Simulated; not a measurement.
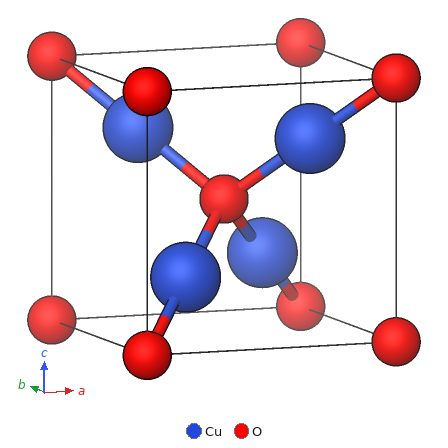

System: Cu₂O, space group Pn-3m (No. 224). The picture shows the conventional cell.

Input of the run:
```
crystal:
  lattice:
    - [4.2222358764, 0.0, 0.0]
    - [0.0, 4.2222358764, 0.0]
    - [0.0, 0.0, 4.2222358764]
  atoms:
    - { symbol: Cu, position: [0.25, 0.25, 0.25] }
    - { symbol: Cu, position: [0.25, 0.75, 0.75] }
    - { symbol: Cu, position: [0.75, 0.75, 0.25] }
    - { symbol: Cu, position: [0.75, 0.25, 0.75] }
    - { symbol: O, position: [0.0, 0.0, 0.0] }
    - { symbol: O, position: [0.5, 0.5, 0.5] }
basis:
  ecutwfc: 420
  ecutrho_ratio: 4
kpoints:
  mp_grid: { grid: [6, 6, 6] }
hamiltonian:
  xc: pbesol
scf:
  occupations: { method: gaussian, width: 0.05 }
output: {}
phonons:
  method: fd
  supercell: [2, 2, 2]
  qpath:
    path:
      - [[0.0, 0.0, 0.0], [0.0, 0.5, 0.0], [0.5, 0.5, 0.0], [0.0, 0.0, 0.0], [0.5, 0.5, 0.5], [0.0, 0.5, 0.0]]
      - [[0.5, 0.5, 0.5], [0.5, 0.5, 0.0]]
    npoints: 6
  temperatures: { t_min: 0, t_max: 1000, t_step: 100 }
```

Run as:
```bash
dft run input.yaml --threads 4 --pin off --max-ram 7168MiB --backend cpu --events-out ev --progress --plain --runs-dir out
```

Method: plane-wave density functional theory, PAW datasets, Gaussian smearing 0.05 eV: harmonic lattice thermodynamics at fixed volume from displacements in the supercell given. Level: PBEsol, no spin polarisation.

- PAW set: soft_2
- wave cutoff: 420 eV
- k mesh of unit cell: 6×6×6
- supercell: (2, 2, 2)

What does the calculation give for the phonon free energy against temperature? The temperature takes the values 100, 200, 300, 400, 500, 600, 700, 800, 900, 1000 K.

The phonon free energy falls from 44 meV/atom at temperature 100 K to −363 meV/atom at 1000 K. The zero point phonon energy is 50.3 meV/atom.

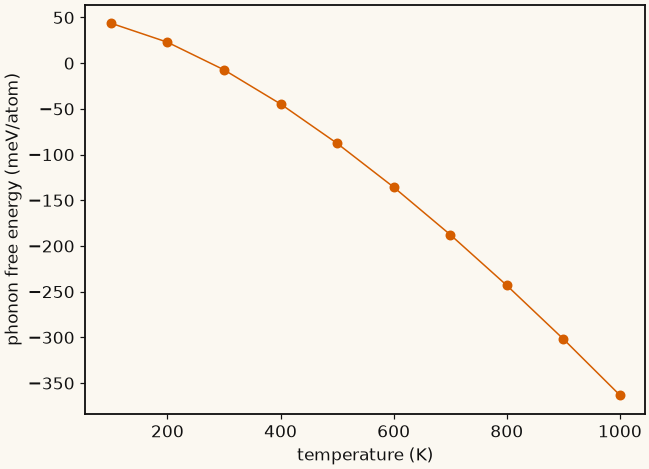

Time and hardware: the PBEsol phonon run behind this needed 7 min (wall time) on 4 threads of Arm Neoverse V1, with a peak memory of 5.4 GiB. The host was shared, and the program was a development build.
